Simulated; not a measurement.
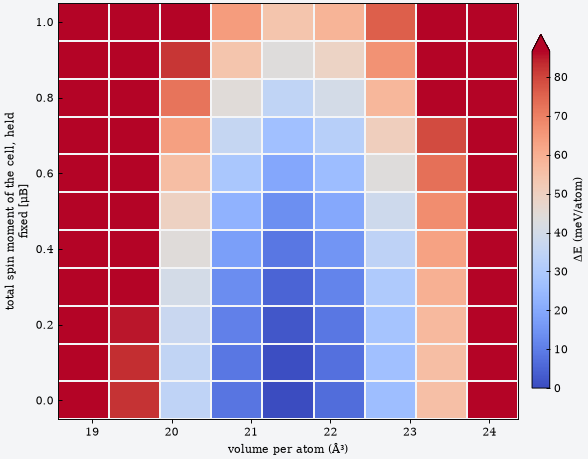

Energy landscape of SbPt (P6_3/mmc, No. 194; 4 atoms in the cell). The energy is mapped over volume and a fixed ferromagnetic moment. The first coordinate is: volume per atom; the second: total spin moment of the cell, held fixed. Nothing is relaxed (shape and fractional coordinates fixed). The scan uses a 9 × 11 grid. Points are written as (first, second). All energies are given in meV/atom relative to the lowest grid point. The moment is held fixed and parallel; antiferromagnetic orders weren't tried. The calculation used DFT PBE, scalar-relativistic, plane waves, PAW. Settings: cutoff 420 eV, k-mesh 12×12×8 in the order of the run's cell vectors, gaussian smearing 0.15 eV.

The picture shows one coloured cell a grid point, one colour for all values above the top of the scale. 

What does the map say about the system?

The lowest grid point is at (21.46 Å³, 0.0 μB). It lies on the edge of the map, which is a mirror line here (the non-magnetic state). The highest grid point, (18.89 Å³, 1.0 μB), lies 221 meV/atom above the lowest.

Time for the 99 points that were run: 16 min on 4 threads of Arm Neoverse V2, on a shared host.
